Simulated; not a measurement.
## Geometry relaxation of Ga₁₄As₇P₇H (charge +10) (part 4 of 4)

Ga₁₄As₇P₇H (defect cell, 29 atoms in the cell, total charge +10); DFT, PBE, plane waves, PAW, no spin polarisation; cutoff 420 eV, 2×2×2 k-mesh, Gaussian smearing of 0.01 eV. The structure derives from a Materials Project entry. Some settings of this run were made unusual or wrong on purpose.

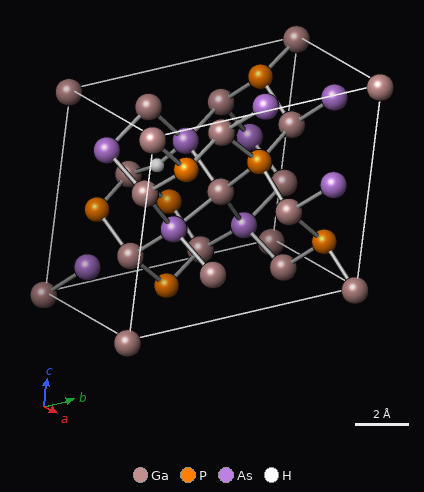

The geometry at step 10 of the log (ball-and-stick view of the cell of the calculation, seen slightly off an axis).

## Trajectory as extended XYZ, continued
```
29
Lattice="1.9882 -5.7393 6.4981 3.9763 4.5915 6.4981 -5.9645 1.1479 6.4981" Properties=species:S:1:pos:R:3:forces:R:3 step=7 energy=-92335.37328
Ga    0.0269   -0.0434   19.3617    0.0008   0.0048  -0.0213
Ga    0.0228   -2.2958    6.3929   -0.0033   0.0205  -0.0210
Ga   -1.9716    1.1517    6.0112    0.0206  -0.0247  -0.0237
Ga   -1.9958   -1.1530   12.8476   -0.0341  -0.0336  -0.0489
Ga    2.0200    1.1167    6.3163   -0.0231   0.0117  -0.0405
Ga    2.0486   -1.1869   12.8621   -0.0259   0.0097  -0.0321
Ga    0.0279    2.3058   12.8284   -0.0236  -0.0219  -0.0160
Ga    0.1832   -0.0655   10.0195    0.0344  -0.0323  -0.0085
Ga   -1.8656    3.5260    9.8580   -0.0103  -0.0252   0.0066
Ga    4.0181   -0.0684    9.9377   -0.0178  -0.0110   0.0031
Ga    2.0399    3.3263    9.8296   -0.0185  -0.0327  -0.0478
Ga   -1.9670   -3.4099    9.8705   -0.0284  -0.0118  -0.0009
Ga   -3.9943   -0.1413    9.8420    0.0131   0.0170   0.0044
Ga    2.0619   -3.4632    9.8054    0.0171  -0.0157   0.0089
P     0.0339   -0.0405   12.3707    0.0556   0.0359  -0.0002
P    -1.9558    3.4251   12.2137    0.0129   0.0127   0.0003
P     4.0210   -0.0039   12.2812    0.0175  -0.0346  -0.0059
P    -1.9607   -1.1974    5.6759    0.0102   0.0178   0.0263
P    -1.9984   -3.4417   12.2198   -0.0037   0.0185   0.0041
P     1.9852   -1.1780    5.7108    0.0254  -0.0247   0.0218
P     0.0664    2.2899    5.6630    0.0287  -0.0350   0.0264
As    0.0480   -0.0398    2.3770   -0.0187   0.0504  -0.0003
As    0.0412   -2.2926    8.8909    0.0065   0.0019  -0.0263
As   -1.9067    1.0931    9.2377   -0.0440   0.0270   0.0926
As   -1.9029   -1.1806   15.3374   -0.0289   0.0147   0.0068
As    2.0680    1.0405    8.8113    0.0219   0.0435   0.0419
As    2.1061   -1.1105   15.3577    0.0432  -0.0058   0.0477
As    0.0030    2.1885   15.3228    0.0021   0.0174   0.0152
H    -1.4253    0.7876    7.7837   -0.0299   0.0051  -0.0126
29
Lattice="1.9882 -5.7393 6.4981 3.9763 4.5915 6.4981 -5.9645 1.1479 6.4981" Properties=species:S:1:pos:R:3:forces:R:3 step=8 energy=-92335.38119
Ga    0.0472   -0.0328   19.3452   -0.0049  -0.0248   0.0122
Ga    0.0149   -2.2967    6.3780    0.0003  -0.0421  -0.0217
Ga   -1.9730    1.1535    6.0006    0.0044  -0.0407   0.0208
Ga   -1.9650   -1.1642   12.8229   -0.0469  -0.0122  -0.0080
Ga    2.0504    1.1150    6.3070   -0.0314  -0.0223   0.0248
Ga    2.0565   -1.1796   12.8737   -0.0133  -0.0436  -0.0107
Ga    0.0290    2.3116   12.8275    0.0018   0.0152  -0.0159
Ga    0.2128   -0.1037   10.0163    0.0190  -0.0315   0.0089
Ga   -1.8956    3.5238    9.8318   -0.0021   0.0049   0.0194
Ga    4.0161   -0.0704    9.9302    0.0114  -0.0258   0.0380
Ga    2.0734    3.3260    9.8143   -0.0027  -0.0230  -0.0184
Ga   -1.9843   -3.4093    9.8123   -0.0215  -0.0292   0.0408
Ga   -4.0181   -0.1039    9.8747   -0.0236  -0.0191  -0.0047
Ga    2.0752   -3.4527    9.8743    0.0291  -0.0297  -0.0068
P     0.0602   -0.0277   12.3696   -0.0057  -0.0022  -0.0208
P    -1.9448    3.4382   12.1957    0.0173   0.0336   0.0139
P     4.0301   -0.0124   12.2730    0.0168   0.0410  -0.0139
P    -1.9587   -1.1946    5.6629   -0.0048   0.0091   0.0365
P    -1.9901   -3.4338   12.1649    0.0256   0.0005   0.0409
P     1.9985   -1.1889    5.7425    0.0446   0.0387   0.0522
P     0.0744    2.2771    5.7291    0.0277   0.0473  -0.0746
As    0.0506    0.0093    2.3593   -0.0021   0.0157   0.0196
As    0.0653   -2.3213    8.8752   -0.0316   0.0258  -0.0055
As   -1.8915    1.0712    9.3053   -0.0102   0.0097  -0.0840
As   -1.9352   -1.1726   15.3217    0.0446   0.0125   0.0018
As    2.0686    1.0503    8.8109    0.0138   0.0406  -0.0237
As    2.1204   -1.1353   15.3785   -0.0202   0.0185   0.0074
As   -0.0167    2.2382   15.3276   -0.0003   0.0286  -0.0306
H    -1.5930    0.7244    7.8113   -0.0349   0.0044   0.0019
29
Lattice="1.9882 -5.7393 6.4981 3.9763 4.5915 6.4981 -5.9645 1.1479 6.4981" Properties=species:S:1:pos:R:3:forces:R:3 step=9 energy=-92335.39044
Ga    0.0503   -0.0317   19.3595   -0.0059  -0.0411   0.0138
Ga    0.0212   -2.3011    6.3728   -0.0028  -0.0485  -0.0111
Ga   -1.9569    1.1467    5.9872    0.0113  -0.0300   0.0151
Ga   -1.9621   -1.1659   12.8190   -0.0302  -0.0267  -0.0178
Ga    2.0443    1.1231    6.3100   -0.0377  -0.0326   0.0162
Ga    2.0539   -1.1829   12.8697   -0.0079  -0.0469   0.0101
Ga    0.0306    2.3083   12.8242   -0.0076  -0.0313   0.0106
Ga    0.2152   -0.1054   10.0021    0.0242  -0.0275   0.0002
Ga   -1.8901    3.5136    9.8495   -0.0079   0.0003   0.0106
Ga    4.0255   -0.0733    9.9383   -0.0061  -0.0273   0.0126
Ga    2.0576    3.3225    9.8143   -0.0033  -0.0084  -0.0189
Ga   -2.0023   -3.4110    9.8323   -0.0124  -0.0190   0.0290
Ga   -4.0218   -0.0999    9.8897   -0.0284  -0.0290   0.0078
Ga    2.0825   -3.4423    9.8401    0.0221  -0.0120  -0.0032
P     0.0621   -0.0285   12.3541   -0.0009   0.0294   0.0039
P    -1.9427    3.4423   12.2115    0.0197   0.0384  -0.0173
P     4.0347   -0.0164   12.2786    0.0100   0.0472  -0.0089
P    -1.9552   -1.2008    5.6660    0.0123   0.0329   0.0007
P    -1.9790   -3.4419   12.1855    0.0092   0.0497   0.0019
P     2.0051   -1.1812    5.7593    0.0256   0.0286   0.0163
P     0.0828    2.2848    5.6941    0.0130   0.0392  -0.0046
As    0.0427    0.0047    2.3723   -0.0019   0.0113   0.0033
As    0.0444   -2.3246    8.8715   -0.0196   0.0115  -0.0042
As   -1.8976    1.0675    9.3023    0.0137   0.0032  -0.1027
As   -1.9077   -1.1670   15.3167    0.0113   0.0140   0.0243
As    2.0820    1.0520    8.8123    0.0034   0.0267  -0.0065
As    2.1093   -1.1279   15.3799    0.0134   0.0095  -0.0186
As   -0.0195    2.2503   15.3245    0.0106   0.0301  -0.0174
H    -1.6314    0.7249    7.7992   -0.0272   0.0081   0.0552
29
Lattice="1.9882 -5.7393 6.4981 3.9763 4.5915 6.4981 -5.9645 1.1479 6.4981" Properties=species:S:1:pos:R:3:forces:R:3 step=10 energy=-92335.39390
Ga    0.0662   -0.0403   19.3669   -0.0027   0.0003   0.0145
Ga    0.0178   -2.3194    6.3583    0.0062  -0.0019  -0.0126
Ga   -1.9449    1.1278    6.0021   -0.0199   0.0004   0.0238
Ga   -1.9518   -1.1681   12.8182    0.0184   0.0057   0.0029
Ga    2.0389    1.1420    6.3131   -0.0203  -0.0156   0.0070
Ga    2.0624   -1.1843   12.8575    0.0291  -0.0108   0.0173
Ga    0.0309    2.3041   12.8186    0.0139  -0.0030   0.0309
Ga    0.2440   -0.1102    9.9981    0.0577   0.0272  -0.0120
Ga   -1.8906    3.5016    9.8324    0.0033   0.0059  -0.0201
Ga    4.0543   -0.0745    9.9257    0.0196   0.0211   0.0003
Ga    2.0550    3.3374    9.7838    0.0255   0.0491  -0.0347
Ga   -2.0154   -3.4295    9.8477   -0.0166   0.0541   0.0061
Ga   -4.0471   -0.0871    9.9438    0.0049   0.0452   0.0078
Ga    2.0840   -3.4250    9.8343   -0.0229   0.0044   0.0168
P     0.0710   -0.0169   12.3486   -0.0497  -0.0013  -0.0073
P    -1.9371    3.4526   12.1960   -0.0034  -0.0020  -0.0023
P     4.0525   -0.0185   12.2651   -0.0242   0.0095  -0.0027
P    -1.9530   -1.2049    5.6323    0.0205   0.0340   0.0788
P    -1.9639   -3.4337   12.1961    0.0380  -0.0123   0.0211
P     2.0121   -1.1651    5.8107   -0.0073  -0.0001  -0.0112
P     0.0780    2.2963    5.6877    0.0340   0.0089   0.0060
As    0.0520    0.0261    2.3742   -0.0180  -0.0333   0.0113
As    0.0200   -2.3115    8.8592   -0.0193  -0.0471   0.0058
As   -1.8978    1.0417    9.3204   -0.0166  -0.0351  -0.1005
As   -1.9025   -1.1578   15.3219    0.0101  -0.0096  -0.0194
As    2.1082    1.0686    8.8141   -0.0205  -0.0347   0.0064
As    2.1035   -1.1178   15.3683   -0.0058  -0.0462  -0.0169
As    0.0041    2.3071   15.3167   -0.0251  -0.0508  -0.0010
H    -1.7729    0.5980    7.8246   -0.0093   0.0370  -0.0160
29
Lattice="1.9882 -5.7393 6.4981 3.9763 4.5915 6.4981 -5.9645 1.1479 6.4981" Properties=species:S:1:pos:R:3:forces:R:3 step=11 energy=-92335.39729
Ga    0.0602   -0.0500   19.3727    0.0118  -0.0052  -0.0124
Ga    0.0275   -2.3136    6.3594   -0.0116   0.0046   0.0027
Ga   -1.9445    1.1489    5.9814    0.0644  -0.0501   0.0150
Ga   -1.9457   -1.1605   12.8165   -0.0471  -0.0168  -0.0073
Ga    2.0374    1.1298    6.3236    0.0399  -0.0037  -0.0168
Ga    2.0648   -1.1814   12.8776   -0.0509   0.0222  -0.0117
Ga    0.0425    2.3050   12.8332   -0.0364  -0.0091  -0.0320
Ga    0.2863   -0.1321    9.9881   -0.0608  -0.0371   0.0126
Ga   -1.9008    3.4747    9.8192   -0.0007  -0.0059   0.0171
Ga    4.0369   -0.0934    9.9398   -0.0147  -0.0521   0.0042
Ga    2.0641    3.3664    9.7876   -0.0260  -0.0319   0.0274
Ga   -2.0638   -3.4120    9.8662    0.0359  -0.0491  -0.0134
Ga   -4.0171   -0.0662    9.9255   -0.0138  -0.0418   0.0214
Ga    2.0671   -3.4235    9.8375    0.0385  -0.0068  -0.0006
P     0.0663   -0.0132   12.3350    0.0632   0.0150   0.0086
P    -1.9352    3.4447   12.1857   -0.0002  -0.0010   0.0133
P     4.0476   -0.0153   12.2763    0.0223  -0.0143  -0.0015
P    -1.9463   -1.1916    5.6473    0.0154   0.0238  -0.0084
P    -1.9652   -3.4327   12.2125   -0.0617   0.0337  -0.0010
P     2.0130   -1.1654    5.7923    0.0193  -0.0100   0.0221
P     0.0958    2.3070    5.6898   -0.0584  -0.0115  -0.0094
As    0.0599    0.0201    2.3776   -0.0093   0.0387  -0.0100
As   -0.0110   -2.3472    8.8650   -0.0241   0.0212  -0.0116
As   -1.8658    1.0198    9.2894    0.0535   0.0334  -0.0056
As   -1.9085   -1.1723   15.3187   -0.0044   0.0230   0.0325
As    2.1117    1.0871    8.8235    0.0451   0.0535  -0.0266
As    2.0902   -1.1199   15.3832    0.0001   0.0384   0.0275
As   -0.0427    2.2992   15.3270    0.0041   0.0580  -0.0423
H    -1.7469    0.6265    7.7847    0.0066  -0.0190   0.0062
29
Lattice="1.9882 -5.7393 6.4981 3.9763 4.5915 6.4981 -5.9645 1.1479 6.4981" Properties=species:S:1:pos:R:3:forces:R:3 step=12 energy=-92335.40130
Ga    0.0641   -0.0498   19.3753    0.0135   0.0054   0.0032
Ga    0.0257   -2.3211    6.3574    0.0145   0.0040  -0.0046
Ga   -1.9413    1.1420    5.9888    0.0007   0.0185   0.0079
Ga   -1.9467   -1.1638   12.8163    0.0112   0.0077  -0.0001
Ga    2.0383    1.1335    6.3196    0.0126  -0.0040   0.0003
Ga    2.0597   -1.1807   12.8751   -0.0050   0.0131   0.0096
Ga    0.0368    2.3040   12.8228    0.0028  -0.0033  -0.0119
Ga    0.2826   -0.1302    9.9825   -0.0063  -0.0005   0.0095
Ga   -1.8986    3.4757    9.8215    0.0001   0.0049  -0.0085
Ga    4.0477   -0.0920    9.9358   -0.0023  -0.0192   0.0079
Ga    2.0588    3.3631    9.7946   -0.0079  -0.0013  -0.0008
Ga   -2.0625   -3.4171    9.8616    0.0145  -0.0048   0.0026
Ga   -4.0257   -0.0620    9.9385    0.0167   0.0022   0.0090
Ga    2.0729   -3.4177    9.8397    0.0194   0.0121   0.0043
P     0.0692   -0.0117   12.3317   -0.0005  -0.0057  -0.0007
P    -1.9369    3.4480   12.1873   -0.0070  -0.0055  -0.0063
P     4.0502   -0.0216   12.2732   -0.0077   0.0040  -0.0026
P    -1.9445   -1.1916    5.6522   -0.0093  -0.0219  -0.0130
P    -1.9661   -3.4316   12.2096   -0.0103  -0.0119  -0.0019
P     2.0148   -1.1657    5.8058   -0.0154   0.0033  -0.0064
P     0.0894    2.3064    5.6918   -0.0142  -0.0011  -0.0033
As    0.0525    0.0290    2.3812   -0.0103  -0.0022  -0.0121
As   -0.0128   -2.3431    8.8614   -0.0159  -0.0053   0.0021
As   -1.8662    1.0214    9.2836    0.0071  -0.0094   0.0044
As   -1.9046   -1.1675   15.3212   -0.0009  -0.0002   0.0085
As    2.1231    1.0922    8.8207    0.0024   0.0133  -0.0034
As    2.0919   -1.1172   15.3843    0.0053  -0.0013  -0.0021
As   -0.0346    2.3185   15.3165   -0.0077   0.0062  -0.0039
H    -1.7592    0.5895    7.7864   -0.0001   0.0027   0.0124
29
Lattice="1.9882 -5.7393 6.4981 3.9763 4.5915 6.4981 -5.9645 1.1479 6.4981" Properties=species:S:1:pos:R:3:forces:R:3 step=13 energy=-92335.40130
Ga    0.0641   -0.0498   19.3753    0.0135   0.0054   0.0031
Ga    0.0257   -2.3211    6.3574    0.0145   0.0040  -0.0045
Ga   -1.9413    1.1420    5.9888    0.0007   0.0185   0.0079
Ga   -1.9467   -1.1638   12.8163    0.0112   0.0077  -0.0001
Ga    2.0383    1.1335    6.3196    0.0126  -0.0040   0.0003
Ga    2.0597   -1.1807   12.8751   -0.0051   0.0131   0.0096
Ga    0.0368    2.3040   12.8228    0.0029  -0.0034  -0.0120
Ga    0.2826   -0.1302    9.9825   -0.0064  -0.0006   0.0094
Ga   -1.8986    3.4757    9.8215    0.0001   0.0049  -0.0086
Ga    4.0477   -0.0920    9.9358   -0.0024  -0.0192   0.0079
Ga    2.0588    3.3631    9.7946   -0.0080  -0.0014  -0.0008
Ga   -2.0625   -3.4171    9.8616    0.0147  -0.0048   0.0026
Ga   -4.0257   -0.0620    9.9385    0.0168   0.0022   0.0090
Ga    2.0729   -3.4177    9.8397    0.0192   0.0123   0.0042
P     0.0692   -0.0117   12.3317   -0.0005  -0.0057  -0.0008
P    -1.9369    3.4480   12.1873   -0.0070  -0.0055  -0.0063
P     4.0502   -0.0216   12.2732   -0.0077   0.0040  -0.0026
P    -1.9445   -1.1916    5.6522   -0.0093  -0.0219  -0.0129
P    -1.9661   -3.4316   12.2096   -0.0103  -0.0119  -0.0019
P     2.0148   -1.1657    5.8058   -0.0154   0.0032  -0.0064
P     0.0894    2.3064    5.6918   -0.0142  -0.0011  -0.0033
As    0.0525    0.0290    2.3812   -0.0103  -0.0022  -0.0121
As   -0.0128   -2.3431    8.8614   -0.0158  -0.0053   0.0022
As   -1.8662    1.0214    9.2836    0.0071  -0.0093   0.0043
As   -1.9046   -1.1675   15.3212   -0.0009  -0.0002   0.0085
As    2.1231    1.0922    8.8207    0.0025   0.0133  -0.0034
As    2.0919   -1.1172   15.3843    0.0054  -0.0013  -0.0021
As   -0.0346    2.3185   15.3165   -0.0077   0.0062  -0.0039
H    -1.7592    0.5895    7.7864   -0.0001   0.0027   0.0124
```

Time and hardware: the run behind this (29 atoms in its input) took 2.4 min of wall time on 4 threads of Intel Xeon 6975P-C (Granite Rapids), with a peak memory of 2.4 GiB. Launch command: `dft run input.yaml --threads 4 --pin off --max-ram 10240MiB --backend cpu --events-out ev --progress --plain --runs-dir out`. The host was shared, and the program was a development build.
